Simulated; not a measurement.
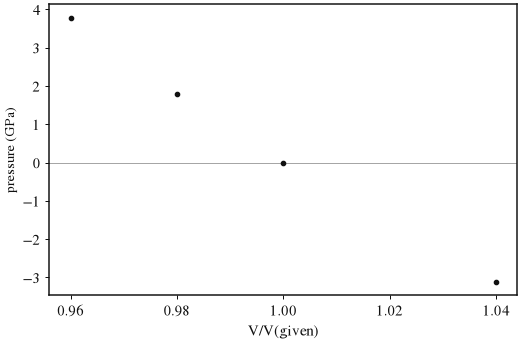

The plot gives the computed pressure against V/V(given) for LuAs, space group Fm-3m (No. 225).

Starting cell:
```cif
data_structure
_symmetry_space_group_name_H-M 'P 1'
_symmetry_Int_Tables_number 1
_cell_length_a 4.0138
_cell_length_b 4.0138
_cell_length_c 4.0138
_cell_angle_alpha 60.000
_cell_angle_beta 60.000
_cell_angle_gamma 60.000
_cell_volume 45.73
loop_
_atom_site_label
_atom_site_type_symbol
_atom_site_fract_x
_atom_site_fract_y
_atom_site_fract_z
_atom_site_occupancy
Lu1 Lu 0.50000 0.50000 0.50000 1
As1 As 0.00000 0.00000 0.00000 1
```

Calculation: periodic Kohn-Sham DFT of a crystal at fixed atoms, scaled to the stated factor times the given cell; pressure positive in compression. Level: r2SCAN.

- method: frozen-core PAW
- relativity: scalar
- k mesh: 10×10×10
- occupations: Fermi–Dirac
- smearing width: 0.08 eV
- wave cutoff: 500 eV
- PAW set: soft_2

V(given) is 22.86 Å³/atom.

The point at V/V(given) 1.02 is left out of the plot. What does the calculation give there?

```json
{"V/V(given)": "1.02", "pressure (GPa)": "-1.639"}
```

Caveats: PAW files made with PBE; no spin-orbit coupling on heavy atoms.

Time and hardware: 5 timed runs behind this (inputs of 2 atoms) took 8.8 to 21 s of wall time each (median 11 s), on one thread of Arm Neoverse V2. Launch command: `dft run input.yaml --threads 1 --pin off --max-ram 2048MiB --backend cpu --events-out ev --progress --plain --runs-dir out`. The hosts were shared with other jobs. The program was a development build.
